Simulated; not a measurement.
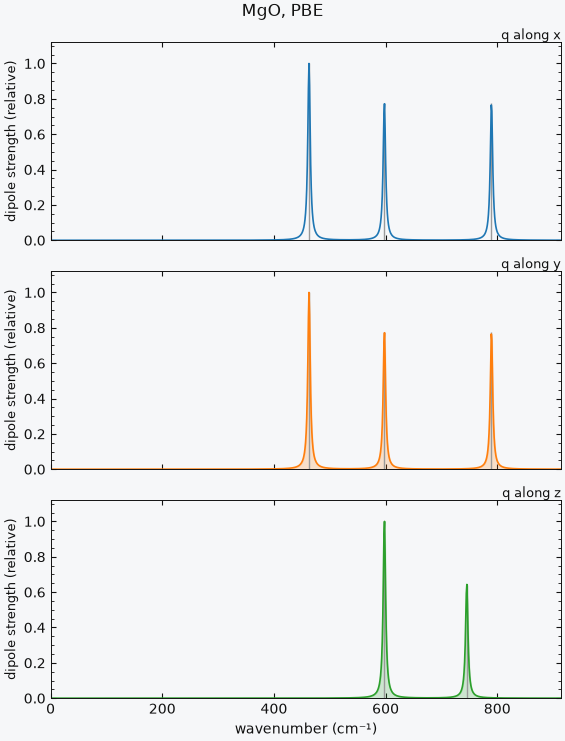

Polar optical modes, transverse and longitudinal, for each direction of approach to the zone centre for MgO, space group P6_3/mmc (No. 194). Lines are broadened by Lorentzians of 5.2 cm⁻¹ full width; each panel is scaled to its strongest line.

Along x the polar lines lie at 462.8, 597.8, 789.6 cm⁻¹; along y the polar lines lie at 462.8, 597.8, 789.6 cm⁻¹; along z the polar lines lie at 597.8, 745.3 cm⁻¹ (lines above 2 % of the strongest).

Calculation: optical phonons of an insulator on the approach to the zone centre along x, y and z with the field of polar modes, imaginary frequencies are negative; plane waves with PAW datasets. Level: PBE, no spin polarisation.

wave cutoff 420 eV; k mesh 12×12×6; occupations fixed; pressure 22 GPa.

The given structure:
```
Mg O
1.0
     3.36164    0.00000    0.00000
    -1.68082    2.91127    0.00000
     0.00000    0.00000    4.06278
Mg O
2 2
Direct
  0.66667 0.33333 0.75000
  0.33333 0.66667 0.25000
  0.66667 0.33333 0.25000
  0.33333 0.66667 0.75000
```

Run time: the PBE phonon run behind this took 2.2 min of wall time on one thread of Intel Xeon Platinum 8488C (Sapphire Rapids), with a peak memory of 1.2 GiB. The host was shared with other jobs. The program was a development build.
